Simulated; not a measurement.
**Single-point calculation of WSe₂**

System: WSe₂ (slab, 9 atoms in the cell).
Method: DFT PBE+D3(BJ), scalar-relativistic, plane waves, PAW, no spin polarisation.

The structure derives from an entry of the Crystallography Open Database. Figures and captions count atoms from 1; the log counts them from 0 in places.

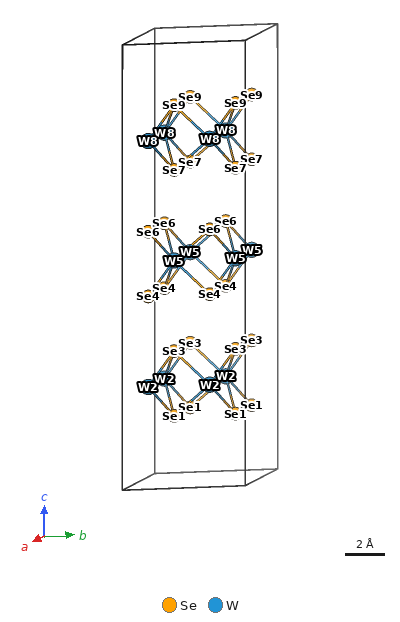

Fig. 1: The input geometry (ball-and-stick view of the 2 × 2 repeat of the cell, with the vacuum cut short, seen slightly off an axis; atoms are numbered from 1 in the order of the input). Near neighbours in the crystal (not all of them lie inside the picture): Se has 3 W at 2.53 Å; W has 6 Se at 2.53 Å.

### Input file
```yaml
crystal:
  lattice:
    - [3.2790157165, 0.0, 0.0]
    - [-1.6395078583, 2.8397109099, 0.0]
    - [0.0, 0.0, 58.3145859417]
  atoms:
    - { symbol: Se, position: [0.3333333333, 0.6666666667, 0.3614643943] }
    - { symbol: W, position: [0.6666666667, 0.3333333333, 0.3903489993] }
    - { symbol: Se, position: [0.3333333333, 0.6666666667, 0.4192336042] }
    - { symbol: Se, position: [0.6666666667, 0.3333333333, 0.471115395] }
    - { symbol: W, position: [0.3333333333, 0.6666666667, 0.5] }
    - { symbol: Se, position: [0.6666666667, 0.3333333333, 0.528884605] }
    - { symbol: Se, position: [0.3333333333, 0.6666666667, 0.5807663958] }
    - { symbol: W, position: [0.6666666667, 0.3333333333, 0.6096510007] }
    - { symbol: Se, position: [0.3333333333, 0.6666666667, 0.6385356057] }
  periodic: [true, true, false]
basis:
  ecutwfc: 420
kpoints:
  mp_grid: { grid: [6, 6, 1] }
hamiltonian:
  xc: pbe
  dispersion: d3bj
scf:
  occupations: { method: gaussian, width: 0.1 }
output:
  forces: true
  stress: true
  eigenvalues: true
```

Hardware: 8 threads of Arm Neoverse V1, 24 GiB of memory available, shared host.

Launch command:
```bash
dft run input.yaml --threads 8 --pin off --max-ram 22528MiB --backend cpu --events-out ev --progress --plain --runs-dir out
```

### The program's output
```
Engine: dft, aarch64-unknown-linux-gnu
Pseudopotentials: kind: paw
Pseudopotential: Se, paw, valence charge 16, recommended cutoff 420 eV (normal), Se.paw
Pseudopotential: W, paw, valence charge 14, recommended cutoff 420 eV (normal), W.paw
Functional definition: PBE
  parameter kappa = 0.804
  parameter beta = 0.06672455060314922
  exchange = pbe_x(kappa = kappa, mu = beta*pi^2/3)
  correlation = pbe_c(beta = beta)
Crystal: 9 atoms, lattice volume = 542.994 Å³
Basis set: ecut = 420 eV, 10815 PW (Γ), exchange–correlation on 48×48×800 points (8 copies of the dense FFT grid, shifted against one another)
Bands: 83, of which v1, the nominal top of the filled ones, is band 69 counted from 1 (68 counted from 0)
Symmetry: 12 space group operations
Space group: P-6m2 (ITA 187), of the structure as read, at distance tolerance 8.2e-5 Å
k-points: 7 of 36 (time reversal used)
Non-local potential: Se, projectors of the file, l = 0: 2, l = 1: 2, l = 2: 3, l = 3: 1
Non-local potential: W, projectors of the file, l = 0: 3, l = 1: 2, l = 2: 2, l = 3: 1
PAW form: soft (Blöchl's): semilocal exchange-correlation on the pseudo side does not see the compensation charge
PAW one-centre angular grid: Se, 590 points (default); XC on 64 Gauss nodes
PAW one-centre angular grid: W, 590 points (default); XC on 64 Gauss nodes
Initial density: superposition of atomic densities (neutral atoms: chi_scale 0, normalization atom), corrected by the library's trained network
Initial wavefunctions: pseudopotential atomic-orbital guess
Functional: x = pbe(κ = 0.804, μ = 0.2195149727645171), c = pbe(β = 0.06672455060314922)
SCF iter   1: F=—  HF=-63977.635103 eV  |F-HF|=—  |Δ(HF+E_count)|=         —  Δρ=2.69e-3  dr2=7.73e-2  ethr=1.77e-3  ⟨swp⟩=13.0  Hψ=3102  notcnv=0
preconditioner: auto → Resta (q_TF=auto, 2.171 Å⁻¹)  ε∞=2.8  [insulator: Δε(μ)=1.062 eV  Ē_g=8.721 eV  σ=0.100 eV  W_gap=1.00  n_scr=40 (ndim 8)  ℏωp=11.7 eV  f_vac=0.665  D(μ)=0.00/eV (n_scr^D=0)  ε∞_Penn≈2.8  vacuum switching on, ρ_ref=5.5e-3 e/Å³]
SCF iter   2: F=—  HF=-63977.653178 eV  |F-HF|=—  |Δ(HF+E_count)|=   1.81e-2  Δρ=1.91e-3  dr2=1.24e-1  ethr=5.60e-5  ⟨swp⟩=3.3  Hψ=1426  notcnv=0  defer=28
SCF iter   3: F=—  HF=-63977.645868 eV  |F-HF|=—  |Δ(HF+E_count)|=   7.31e-3  Δρ=1.13e-3  dr2=4.38e-3  ethr=5.60e-5  ⟨swp⟩=3.0  Hψ=858  notcnv=0  defer=28
SCF iter   4: F=—  HF=-63977.649486 eV  |F-HF|=—  |Δ(HF+E_count)|=   3.62e-3  Δρ=1.51e-4  dr2=1.24e-4  ethr=3.18e-6  ⟨swp⟩=3.6  Hψ=932  notcnv=0  defer=28
SCF iter   5: F=—  HF=-63977.649542 eV  |F-HF|=—  |Δ(HF+E_count)|=   5.56e-5  Δρ=5.79e-5  dr2=3.75e-5  ethr=8.96e-8  ⟨swp⟩=4.1  Hψ=1151  notcnv=0  defer=28
SCF iter   6: F=—  HF=-63977.649221 eV  |F-HF|=—  |Δ(HF+E_count)|=   3.21e-4  Δρ=2.36e-5  dr2=3.76e-6  ethr=2.72e-8  ⟨swp⟩=3.1  Hψ=838  notcnv=0  defer=27
SCF iter   7: F=—  HF=-63977.649223 eV  |F-HF|=—  |Δ(HF+E_count)|=   2.30e-6  Δρ=8.64e-6  dr2=8.06e-7  ethr=2.72e-9  ⟨swp⟩=3.6  Hψ=1180  notcnv=0  defer=27
SCF iter   8: F=—  HF=-63977.649224 eV  |F-HF|=—  |Δ(HF+E_count)|=   5.45e-7  Δρ=4.68e-6  dr2=4.30e-7  ethr=5.84e-10  ⟨swp⟩=3.0  Hψ=867  notcnv=0  defer=27
SCF iter   9: F=-63977.649224 eV  HF=-63977.649224 eV  |F-HF|=3.21e-8  |Δ(HF+E_count)|=   2.85e-8  Δρ=1.63e-6  dr2=2.41e-8  ethr=7.25e-11  ⟨swp⟩=18.4  Hψ=3597  notcnv=0
SCF 1 converged in 9 iterations: F = -63977.649224 eV  dr2 = 2.41e-8
  greatest PAW one-centre occupation: 1.000 electrons in one spin orbital (limit 2), on the Se atom at site 3 (counted from 0), in its partial waves of l = 2
SCF converged after 9 iterations
Free energy (F): -63977.649224 eV
Harris-Foulkes:  -63977.649224 eV  (|F-HF|=3.21e-8)
Internal energy: -63977.649224 eV  (E = F + TS)
E sigma→0 (E₀):  -63977.649224 eV
Fermi energy:    -4.282231 eV
--- Per-component energies (eV) ---
  E_band       = -4969.156193
  E_kinetic    = 2069.243251
  E_local      = -1556247.721147  (includes V_loc(G=0)·N_el)
  E_nonlocal   = -3569.633797
  E_hartree    = 776576.738778
  E_xc         = -1429.830983
  E_vxc        = -1310.670618  (∫ρ·V_xc dr)
  E_paw        = -37156.669251  (= ΣΔE_a)
  E_vpaw       = 936.147725  (= ΣTr[D̂ρ^β])
  E_aug_tail   = -0.003761  (compensation charges beyond the density's cutoff)
  E_ewald      = 755784.078168
  E_disp       = -3.850482  (pairwise vdW)
  E_smearing   = -0.000000  (= −TS)
  E_closure    = -0.000000  (closes the sum)
  Σ components = -63977.649224   (vs F -63977.649224, Δ=0.00e0)
--- Forces (eV/Å), atoms counted from 1 ---
  atom   1  Se     0.00000000    -0.00000000    -0.03182784
  atom   2  W     -0.00000000     0.00000000     0.00909019
  atom   3  Se     0.00000000    -0.00000000     0.02095538
  atom   4  Se    -0.00000000     0.00000000    -0.00000580
  atom   5  W      0.00000000    -0.00000000    -0.00000000
  atom   6  Se    -0.00000000     0.00000000     0.00000580
  atom   7  Se     0.00000000    -0.00000000    -0.02095538
  atom   8  W     -0.00000000     0.00000000    -0.00909019
  atom   9  Se     0.00000000    -0.00000000     0.03182784
  max |Σ_I F_I| component: 1.85e-17 eV/Å
--- 2D stress c σ (N/m, compression-positive) ---
        0.430204       0.000000       0.000000
        0.000000       0.430204       0.000000
        0.000000       0.000000       0.000000
  P = ½ c Tr σ = 0.4302 N/m
--- Band table (eV; the first three rows and the last of 7) ---
  k-point 0: bands = ["-79.0054", "-79.0025", "-79.0025", "-52.6208", "-52.6208", "-52.6202", "-52.6202", "-52.6128", "-52.6128", "-52.6128", "-52.6128", "-52.5941", "-52.5941", "-52.5941", "-52.5941", "-52.5938", "-52.5938", "-52.5927", "-52.5927", "-52.5857", "-52.5857", "-52.5857", "-52.5857", "-52.5828", "-52.5809", "-52.5744", "-52.5744", "-52.5614", "-52.5614", "-52.5614", "-52.5614", "-52.5479", "-52.5479", "-43.3012", "-43.2983", "-43.2983", "-43.1553", "-43.1553", "-43.1514", "-43.1514", "-43.1514", "-43.1514", "-20.0509", "-19.9307", "-19.8185", "-18.8668", "-18.6643", "-18.5052", "-11.8423", "-11.4095", "-10.9395", "-8.1902", "-7.3739", "-7.3733", "-7.3733", "-7.3576", "-7.3576", "-7.3535", "-7.3535", "-6.4246", "-6.2559", "-6.2559", "-6.2231", "-6.2231", "-6.2040", "-6.2040", "-5.7404", "-5.0981", "-4.8233", "-2.1119", "-2.1119", "-2.0959", "-2.0959", "-2.0471", "-2.0471", "-1.9838 (-1.9838°)", "-1.9838 (-1.9838°)", "-1.8949 (-1.8949°)", "-1.8949 (-1.8949°)", "-1.8283 (-1.8283°)", "-1.8283 (-1.8283°)", "-0.6275", "-0.6005"]
  k-point 1: bands = ["-79.0027", "-78.9998", "-78.9998", "-52.6206", "-52.6204", "-52.6196", "-52.6191", "-52.6128", "-52.6128", "-52.6116", "-52.6116", "-52.5941", "-52.5941", "-52.5940", "-52.5940", "-52.5934", "-52.5929", "-52.5929", "-52.5928", "-52.5862", "-52.5862", "-52.5859", "-52.5859", "-52.5823", "-52.5803", "-52.5739", "-52.5739", "-52.5619", "-52.5619", "-52.5616", "-52.5616", "-52.5474", "-52.5474", "-43.2887", "-43.2857", "-43.2857", "-43.2164", "-43.2124", "-43.2124", "-43.1695", "-43.1655", "-43.1655", "-19.6396", "-19.5224", "-19.4109", "-18.6360", "-18.4519", "-18.3115", "-11.3287", "-10.9121", "-10.4389", "-8.5934", "-8.4903", "-8.4466", "-8.4283", "-8.0200", "-7.6530", "-7.0031", "-6.9772", "-6.9558", "-6.8623", "-6.8219", "-6.7985", "-6.5672", "-6.4404", "-6.1074", "-5.7871", "-5.5283", "-5.4630", "-3.0672", "-2.8913", "-2.6644", "-2.5337", "-2.4906", "-2.3673", "-2.3075", "-2.2529", "-2.1879", "-1.5656", "-1.4656 (-1.4656°)", "-1.3993", "0.0680", "0.0687"]
  k-point 2: bands = ["-78.9973", "-78.9944", "-78.9944", "-52.6209", "-52.6202", "-52.6173", "-52.6169", "-52.6129", "-52.6129", "-52.6093", "-52.6093", "-52.5947", "-52.5945", "-52.5944", "-52.5941", "-52.5941", "-52.5930", "-52.5906", "-52.5906", "-52.5871", "-52.5871", "-52.5862", "-52.5862", "-52.5812", "-52.5790", "-52.5727", "-52.5727", "-52.5628", "-52.5628", "-52.5619", "-52.5619", "-52.5462", "-52.5462", "-43.3367", "-43.3327", "-43.3327", "-43.2635", "-43.2606", "-43.2606", "-43.1977", "-43.1938", "-43.1938", "-18.6355", "-18.5389", "-18.4417", "-18.0809", "-17.9550", "-17.8704", "-10.7631", "-10.5906", "-10.4400", "-9.9791", "-9.8820", "-9.4914", "-9.4829", "-9.2395", "-9.1009", "-7.7413", "-7.6906", "-7.6538", "-7.3341", "-7.1229", "-6.8524", "-6.4268", "-6.3038", "-6.2974", "-6.2261", "-6.2229", "-6.1644", "-3.1479", "-2.9071", "-2.8091", "-2.7291", "-2.6558", "-2.6038", "-2.0379", "-1.6544", "-1.2209", "-1.0177", "-0.8142", "-0.6421", "0.6673", "0.8691"]
  k-point 6: bands = ["-78.9932", "-78.9904", "-78.9904", "-52.6190", "-52.6177", "-52.6176", "-52.6175", "-52.6106", "-52.6106", "-52.6099", "-52.6099", "-52.5958", "-52.5949", "-52.5940", "-52.5938", "-52.5918", "-52.5918", "-52.5911", "-52.5911", "-52.5873", "-52.5873", "-52.5868", "-52.5868", "-52.5805", "-52.5782", "-52.5720", "-52.5720", "-52.5630", "-52.5630", "-52.5625", "-52.5625", "-52.5455", "-52.5455", "-43.3362", "-43.3322", "-43.3322", "-43.3096", "-43.3056", "-43.3056", "-43.2445", "-43.2417", "-43.2416", "-17.5961", "-17.5754", "-17.5753", "-17.5151", "-17.4840", "-17.4840", "-10.6044", "-10.5099", "-10.4526", "-10.4249", "-10.4112", "-10.3958", "-9.6073", "-9.4692", "-9.3659", "-9.0676", "-9.0291", "-8.8134", "-8.5633", "-8.3666", "-8.2484", "-7.5049", "-7.4108", "-7.3726", "-5.1864", "-5.0790", "-4.9743", "-3.3706", "-3.3639", "-3.3637", "-2.8058", "-2.3390", "-1.8487", "-1.6462", "-1.6187", "-1.5374", "-0.2929", "-0.2227", "-0.0619", "0.8854", "0.8932"]
  ° read free of the cell's end (the report's vacuum.weakly_bound_levels)
```

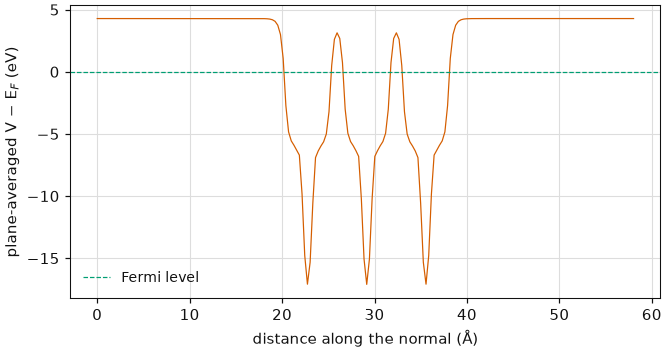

Fig. 2: Plane average of the electrostatic potential energy of an electron across the cell, from the Fermi level. The vacuum level lies 4.28 eV above the Fermi level.

### Key numbers

| quantity | value |
| --- | --- |
| outcome | converged |
| electrons treated | 138 |
| free energy | −63977.6492 eV |
| vacuum level above the Fermi level, top face | 4.28 eV |
| vacuum level above the Fermi level, bottom face | 4.28 eV |
| Fermi energy | −4.282 eV |
| gap on the k-point mesh | 1.10 eV |
| vacuum level above the Fermi level (upper face) | 4.28 eV |
| largest force (length of the vector) | 0.032 eV/Å |
| wall time | 5.6 s (CPU time 42 s) |
| peak memory | 1.6 GiB |

### Remarks

Spin–orbit coupling is left out, which matters for W.
